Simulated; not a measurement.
CdAg

Input file:

```
crystal:
  lattice:
    - [3.2259082613, 0.0, 0.0]
    - [0.0, 3.2259082613, 0.0]
    - [0.0, 0.0, 3.2259082613]
  atoms:
    - { symbol: Cd, position: [0.5, 0.5, 0.5] }
    - { symbol: Ag, position: [0.0, 0.0, 0.0] }
basis:
  ecutwfc: 500
kpoints:
  mp_grid: { grid: [12, 12, 12] }
hamiltonian:
  xc: r2scan
scf:
  occupations: { method: gaussian, width: 0.1 }
output:
  forces: true
  stress: true
  eigenvalues: true
  write_density: true
  write_potential: true
  elf: true
  volumetric_format: npy
relax:
  adjacent_minimum: "off"
  f_tol: 0.008
  max_steps: 50
  cell: { stress_tol: 0.08, p_target: 12.0 }
```

Command:

```sh
dft run input.yaml --threads 1 --pin off --max-ram 2560MiB --backend cpu --events-out ev --progress --plain --runs-dir out
```

Below, planes, directions and counts refer to the conventional cell (a = 3.23 Å, b = 3.23 Å, c = 3.23 Å, α = 90.00°, β = 90.00°, γ = 90.00°).

The fields are those of the run's last geometry, not of the input's.

Space group Pm-3m; computed pressure about 12 GPa in this cell; computed without spin polarisation.

All numbers below come from an electronic-structure code, DFT r2SCAN, scalar-relativistic, plane waves, PAW.

Question: What can the converged valence pseudo-density and electron localisation function tell about the bonding?

Answer: Cd–Ag (2.80 Å): the density is about 0.25 e/Å³ at the midpoint; the ELF is about 0.20 at the midpoint: no shared electron pair shows on this line.

Question: Does the calculation give a band gap?

Answer: It has no gap at the Fermi level at this level of theory.

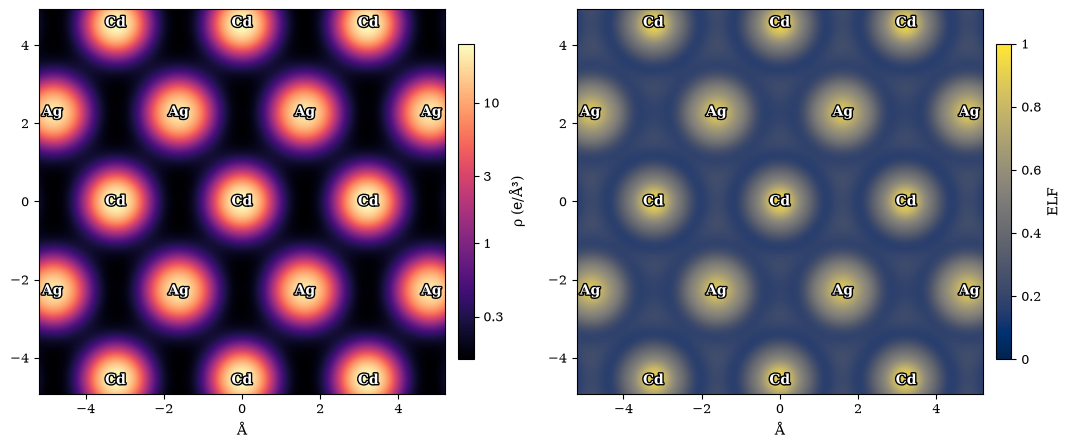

Computed valence pseudo-density and electron localisation function on the (101̄) plane of the conventional cell, in this order. 

In a PAW calculation such maps are meaningful between the atoms, not at the nuclei.

Cost: the run behind this (2 atoms in its input) took 35 s of wall time on one thread of Arm Neoverse V1, with a peak memory of 0.43 GiB. The host was shared, and the program was a development build.
